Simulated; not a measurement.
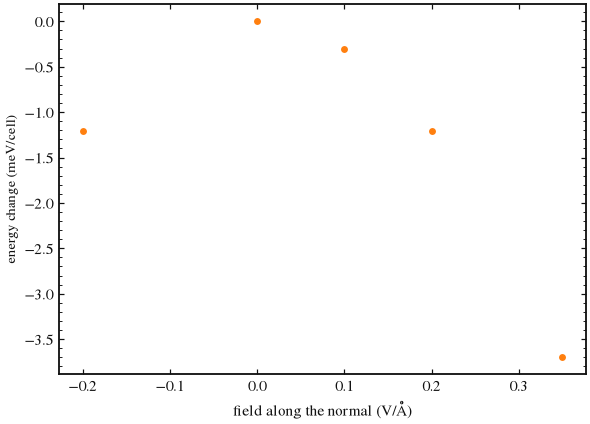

The figure shows the energy change against field along the normal for C (a slab or sheet, periodic in two directions).

The given structure:
```xyz
2
Lattice="2.4657 0.0000 0.0000 -1.2328 2.1353 0.0000 0.0000 0.0000 26.0024" Properties=species:S:1:pos:R:3 pbc="T T T"
C     1.2328    0.7118   13.0012
C     0.0000    1.4236   13.0012
```

Method: a free-standing sheet in an external electric field along +c, atoms held, the sheet is isolated along c, plane waves with PAW datasets, Γ-centred k mesh. Level: PBE with D3(BJ), no spin polarisation.

wave cutoff 420 eV; k mesh 21×21×1; occupations Gaussian; smearing width 0.1 eV; cell kind slab; boundary isolated.

**What polarisability and permanent dipole follow from the curve?**

A parabola through the points at small field, E = −pF − αF²/2, gives a polarisability α of 0.061 e·Å²/V per cell and a dipole p of 0.000 e·Å, zero within the fit.

**How does the energy change depend on the field?**

Among the computed points it is highest at 0.00 V/Å and falls on both sides, to −1.21 meV/cell at −0.20 V/Å and −3.70 meV/cell at 0.35 V/Å, as the field polarises the system.

Caveats: the gap is small or closes, and spin-orbit coupling could change it; structure snapped to symmetry.

Cost: 4 timed runs behind this (PBE+D3(BJ) single point; inputs of 2 atoms) took 12 to 13 s of wall time each, on one thread (processor not recorded). The program was a development build.
